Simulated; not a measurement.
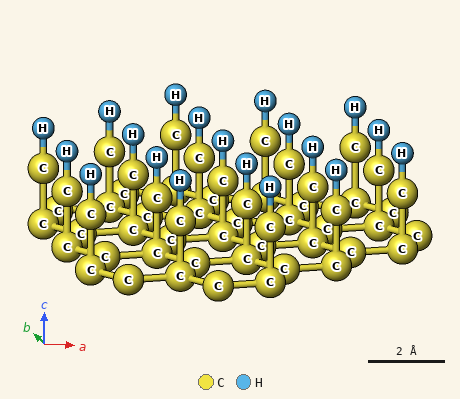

This is the input geometry for a constrained relaxation of a slab of composition HC9 (cut from the P6_3/mmc phase). A ball-and-stick model of the atoms within 5.8 Å of the atom that moves most (axes of the 2 × 3 repeat of the cell, outlined in the plane, without the vacuum), seen slightly off an axis.

Case: CH put at a top C site. The slab is the (0 0 1) face of C with CH on it. 4 atoms are held fixed.

All numbers below come from DFT PBE+D3(BJ), scalar-relativistic, plane waves, PAW.

Input
```yaml
crystal:
  lattice:
    - [2.4649796696, 0.0, 0.0]
    - [-1.2324898348, 2.1347350137, 0.0]
    - [0.0, 0.0, 30.2076501055]
  atoms:
    - { symbol: C, position: [0.0, 0.0, 0.2813856823] }
    - { symbol: C, position: [0.6666666667, 0.3333333333, 0.2813856745] }
    - { symbol: C, position: [0.0, 0.0, 0.3929208932] }
    - { symbol: C, position: [0.3333333333, 0.6666666667, 0.3929208853] }
    - { symbol: C, position: [0.0, 0.0, 0.504456104] }
    - { symbol: C, position: [0.6666666667, 0.3333333333, 0.5044560961] }
    - { symbol: C, position: [0.0, 0.0, 0.6159913148] }
    - { symbol: C, position: [0.3333333333, 0.6666666667, 0.615991307] }
    - { symbol: C, position: [0.0, 0.0, 0.6663096943] }
    - { symbol: H, position: [0.0, 0.0, 0.702724311] }
basis:
  ecutwfc: 420
kpoints:
  mp_grid: { grid: [12, 12, 1] }
hamiltonian:
  xc: pbe
  dispersion: d3bj
scf:
  occupations: { method: gaussian, width: 0.1 }
output:
  forces: true
  eigenvalues: true
  write_density: true
  write_potential: true
  elf: true
  volumetric_format: npy
relax:
  adjacent_minimum: "off"
  f_tol: 0.03
  max_steps: 70
  constraints: [{ sites: [0, 1, 2, 3] }]
efield:
  axis: 3
  dipole_correction: true
  ramp_width: 0.04
```

Run as
```bash
dft run input.yaml --threads 2 --pin off --max-ram 5120MiB --backend cpu --events-out ev --progress --plain --runs-dir out
```

Predict the outcome.

The largest move is that of H10, 1.70 Å along the normal (+c). Largest moves by element: H 1.70 Å, C 1.68 Å. The lattice vectors keep their values. Among the contacts that change: C7–C9 1.520 → 3.199 Å, C8–C9 2.082 → 3.503 Å, C9–H10 1.100 → 1.123 Å. Near contacts open, among them: C7–C9 (1.52 → 3.20 Å). After 12 geometry steps the energy has fallen by 1.973 eV per cell of the calculation. Largest force component: 4.1 eV/Å at the start, 0.0058 eV/Å at the end.

The end point in the same view:

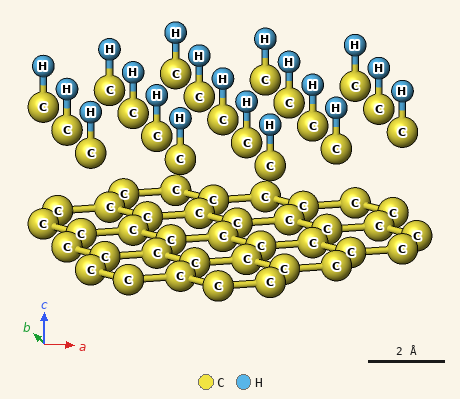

Limits of the set-up: the periodic images lie only 2.5 Å apart, so the values are limited by the cell's size.

Run time: the PBE+D3(BJ) relaxation behind this (10 atoms in its input) took 57 s of wall time on 2 threads of AMD EPYC 7R43 (Zen 3), with a peak memory of 0.45 GiB. The host was shared with other jobs. The program was a development build.
